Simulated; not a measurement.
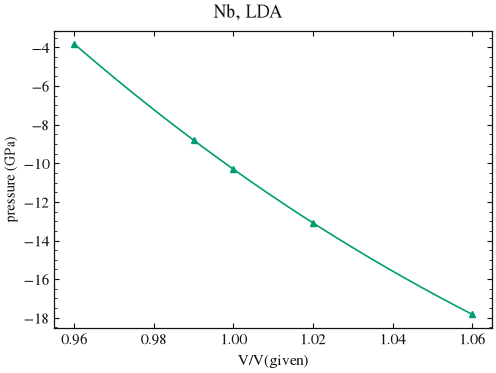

Method: periodic Kohn-Sham DFT of a crystal at fixed atoms, scaled to the stated factor times the given cell; pressure positive in compression. Level: LDA.

```json
{"setting": "method", "value": "frozen-core PAW"}
{"setting": "relativity", "value": "scalar"}
{"setting": "k mesh", "value": "13×13×13"}
{"setting": "occupations", "value": "Fermi–Dirac"}
{"setting": "smearing width", "value": "0.03 eV"}
{"setting": "wave cutoff", "value": "420 eV"}
{"setting": "PAW set", "value": "soft_2"}
```

Cell as given: a = 2.991 Å, b = 2.991 Å, c = 2.991 Å, α = 60.00°, β = 60.00°, γ = 60.00°; 1 atom.

Caption: Pressure against V/V(given) for Nb, space group Fm-3m (No. 225).

V(given) is 18.92 Å³/atom.

The pressure falls from −3.8 GPa at V/V(given) 0.96 to −17.8 GPa at 1.06.

Limits of the calculation: PAW files made with PBE; the volumes run don't bracket the minimum of the energy, so any equilibrium value is extrapolated.

One of the inputs:
```
crystal:
  lattice:
    - [0.0, 2.115, 2.115]
    - [2.115, 0.0, 2.115]
    - [2.115, 2.115, 0.0]
  atoms:
    - { symbol: Nb, position: [0.0, 0.0, 0.0] }
kpoints:
  mp_grid: { grid: [13, 13, 13] }
  band_path:
    path:
      - [0.0, 0.0, 0.0]
      - [0.5, 0.0, 0.5]
      - [0.625, 0.25, 0.625]
      - [0.375, 0.375, 0.75]
      - [0.0, 0.0, 0.0]
      - [0.5, 0.5, 0.5]
      - [0.5, 0.25, 0.75]
      - [0.5, 0.0, 0.5]
    npoints: 14
scf:
  occupations: { method: fermi_dirac, width: 0.03 }
hamiltonian:
  xc: lda
  pseudopotentials: { kind: paw }
output:
  forces: true
  stress: true
  eigenvalues: true
  efg: { contact_densities: true }
  populations: true
  bader: true
  dos: { projected: true, de: 0.2, e_range: [-14, 8] }
  write_density: true
  write_potential: true
  elf: true
  volumetric_format: npy
```

Run as:
```bash
dft run input.yaml --threads 1 --pin off --max-ram 3072MiB --backend cpu --events-out ev --progress --plain --runs-dir out
```

Timing: 5 timed runs behind this needed 1.2 to 3.1 s of wall time each (median 1.3 s), on one thread of Intel Xeon 6975P-C (Granite Rapids). The hosts were shared with other jobs. The program was a development build.
